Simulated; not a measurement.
MgCd₂₆Te₂₇ (cell with a defect)

The calculation's input:

```
crystal:
  lattice:
    - [0.0, -9.930060726, -9.930060726]
    - [-9.930060726, -9.930060726, 0.0]
    - [-9.930060726, 0.0, -9.930060726]
  atoms:
    - { symbol: Mg, position: [0.6666666667, 0.6666666667, 0.6666666667] }
    - { symbol: Cd, position: [0.6666666667, 0.3333333333, 0.6666666667] }
    - { symbol: Cd, position: [0.6666666667, 0.0, 0.6666666667] }
    - { symbol: Cd, position: [0.6666666667, 0.6666666667, 0.3333333333] }
    - { symbol: Cd, position: [0.6666666667, 0.3333333333, 0.3333333333] }
    - { symbol: Cd, position: [0.6666666667, 0.0, 0.3333333333] }
    - { symbol: Cd, position: [0.6666666667, 0.6666666667, 0.0] }
    - { symbol: Cd, position: [0.6666666667, 0.3333333333, 0.0] }
    - { symbol: Cd, position: [0.6666666667, 0.0, 0.0] }
    - { symbol: Cd, position: [0.3333333333, 0.6666666667, 0.6666666667] }
    - { symbol: Cd, position: [0.3333333333, 0.3333333333, 0.6666666667] }
    - { symbol: Cd, position: [0.3333333333, 0.0, 0.6666666667] }
    - { symbol: Cd, position: [0.3333333333, 0.6666666667, 0.3333333333] }
    - { symbol: Cd, position: [0.3333333333, 0.3333333333, 0.3333333333] }
    - { symbol: Cd, position: [0.3333333333, 0.0, 0.3333333333] }
    - { symbol: Cd, position: [0.3333333333, 0.6666666667, 0.0] }
    - { symbol: Cd, position: [0.3333333333, 0.3333333333, 0.0] }
    - { symbol: Cd, position: [0.3333333333, 0.0, 0.0] }
    - { symbol: Cd, position: [0.0, 0.6666666667, 0.6666666667] }
    - { symbol: Cd, position: [0.0, 0.3333333333, 0.6666666667] }
    - { symbol: Cd, position: [0.0, 0.0, 0.6666666667] }
    - { symbol: Cd, position: [0.0, 0.6666666667, 0.3333333333] }
    - { symbol: Cd, position: [0.0, 0.3333333333, 0.3333333333] }
    - { symbol: Cd, position: [0.0, 0.0, 0.3333333333] }
    - { symbol: Cd, position: [0.0, 0.6666666667, 0.0] }
    - { symbol: Cd, position: [0.0, 0.3333333333, 0.0] }
    - { symbol: Cd, position: [0.0, 0.0, 0.0] }
    - { symbol: Te, position: [0.5833333333, 0.5833333333, 0.5833333333] }
    - { symbol: Te, position: [0.5833333333, 0.25, 0.5833333333] }
    - { symbol: Te, position: [0.5833333333, 0.9166666667, 0.5833333333] }
    - { symbol: Te, position: [0.5833333333, 0.5833333333, 0.25] }
    - { symbol: Te, position: [0.5833333333, 0.25, 0.25] }
    - { symbol: Te, position: [0.5833333333, 0.9166666667, 0.25] }
    - { symbol: Te, position: [0.5833333333, 0.5833333333, 0.9166666667] }
    - { symbol: Te, position: [0.5833333333, 0.25, 0.9166666667] }
    - { symbol: Te, position: [0.5833333333, 0.9166666667, 0.9166666667] }
    - { symbol: Te, position: [0.25, 0.5833333333, 0.5833333333] }
    - { symbol: Te, position: [0.25, 0.25, 0.5833333333] }
    - { symbol: Te, position: [0.25, 0.9166666667, 0.5833333333] }
    - { symbol: Te, position: [0.25, 0.5833333333, 0.25] }
    - { symbol: Te, position: [0.25, 0.25, 0.25] }
    - { symbol: Te, position: [0.25, 0.9166666667, 0.25] }
    - { symbol: Te, position: [0.25, 0.5833333333, 0.9166666667] }
    - { symbol: Te, position: [0.25, 0.25, 0.9166666667] }
    - { symbol: Te, position: [0.25, 0.9166666667, 0.9166666667] }
    - { symbol: Te, position: [0.9166666667, 0.5833333333, 0.5833333333] }
    - { symbol: Te, position: [0.9166666667, 0.25, 0.5833333333] }
    - { symbol: Te, position: [0.9166666667, 0.9166666667, 0.5833333333] }
    - { symbol: Te, position: [0.9166666667, 0.5833333333, 0.25] }
    - { symbol: Te, position: [0.9166666667, 0.25, 0.25] }
    - { symbol: Te, position: [0.9166666667, 0.9166666667, 0.25] }
    - { symbol: Te, position: [0.9166666667, 0.5833333333, 0.9166666667] }
    - { symbol: Te, position: [0.9166666667, 0.25, 0.9166666667] }
    - { symbol: Te, position: [0.9166666667, 0.9166666667, 0.9166666667] }
  host:
    lattice:
      - [0.0, 3.310020242, 3.310020242]
      - [3.310020242, 0.0, 3.310020242]
      - [3.310020242, 3.310020242, 0.0]
    atoms:
      - { symbol: Cd, position: [0.0, 0.0, 0.0] }
      - { symbol: Te, position: [0.25, 0.25, 0.25] }
basis:
  ecutwfc: 420
  xc_grid: 2
kpoints:
  mp_grid: { grid: [2, 2, 2], shift: [0.0, 0.0, 0.0] }
hamiltonian:
  xc: pbe
scf:
  occupations: { method: gaussian, width: 0.02 }
output:
  forces: true
  stress: false
  eigenvalues: true
  charged_corrections: { defect_position: [0.66666667, 0.66666667, 0.66666667] }
  write_density: true
  write_potential: true
  elf: true
  volumetric_format: npy
relax:
  adjacent_minimum: "off"
  f_tol: 0.03
  max_steps: 40
```

Launched as:

```sh
dft run input.yaml --threads 8 --pin off --max-ram 16384MiB --backend cpu --events-out ev --progress --plain --runs-dir out
```

The fields are those of the run's last geometry, not of the input's.

Computed with an electronic-structure code, DFT PBE, scalar-relativistic, plane waves, PAW.

In a PAW calculation such maps are meaningful between the atoms, not at the nuclei.

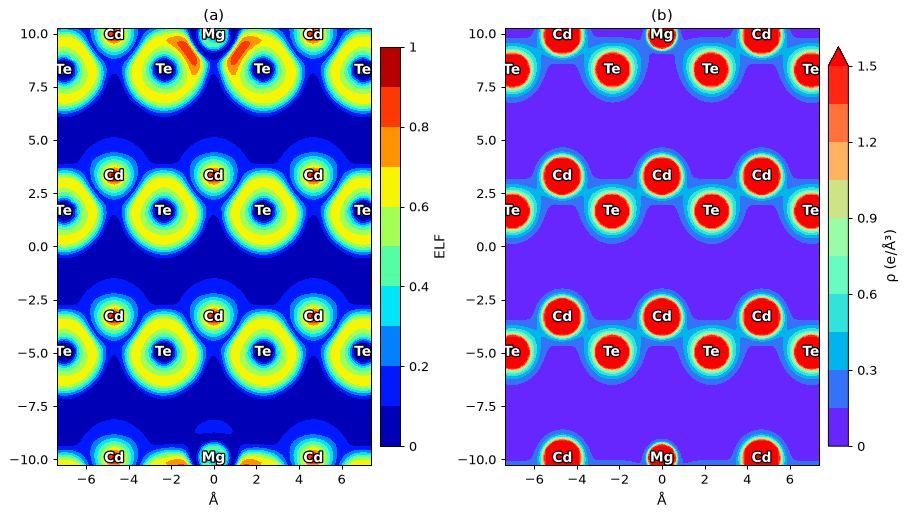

Figure 1. (a) ELF; (b) valence charge density (pseudo) on the (011̄) plane of the calculation cell.

Question: What do the fields say about this system?

Answer: The section cuts through Mg, Cd and Te sites.
Mg–Te (2.83 Å): ρ at the midpoint is about 0.3 e/Å³; the ELF peaks at about 0.85 in the valence shell of Te, 1.4 Å from its nucleus, and is about 0.85 at the midpoint.
Cd–Te (2.87 Å): the density is about 0.32 e/Å³ at the midpoint; the ELF is about 0.50 at the midpoint and 0.15 at its lowest between the atoms.
Between the atoms the lowest density in this plane is 0.006 e/Å³.
The features right at Cd lie inside the PAW spheres, where the map follows smoothed inner orbitals and isn't to be read closely.

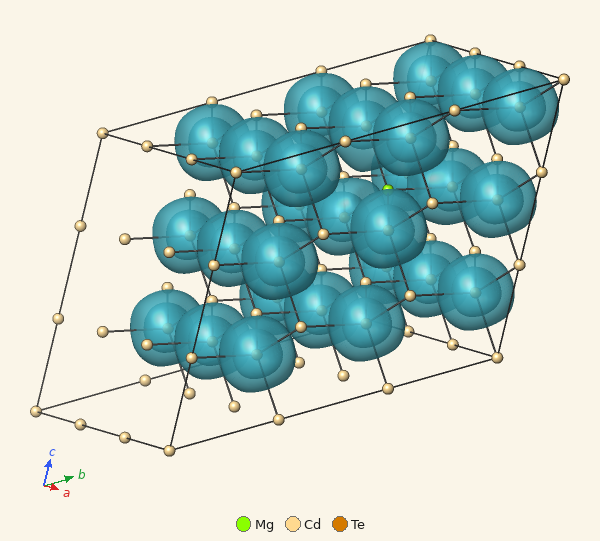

Figure 2. Isosurface of the ELF at 0.55 (cyan), seen slightly off an axis. Core shells and regions of very low density are left out. Sticks mark near contacts.

Question: What do the ELF domains correspond to?

Answer: The surface consists of 27 regions wrapped around Te (the valence shell of each), counted in one cell of 54 atoms. Any copies at cell faces, edges or corners count once.

Question: Metal or insulator at this level of theory?

Answer: It is gapped, with a Kohn–Sham gap of 0.63 eV on the k-point mesh (the band edges may lie off the mesh, which would make the gap smaller).

Run time: the PBE relaxation behind this (54 atoms in its input) took 2.8 min of wall time on 8 threads of Arm Neoverse V2, with a peak memory of 12 GiB. The machine was shared, so the time is rough. The program was a development build.
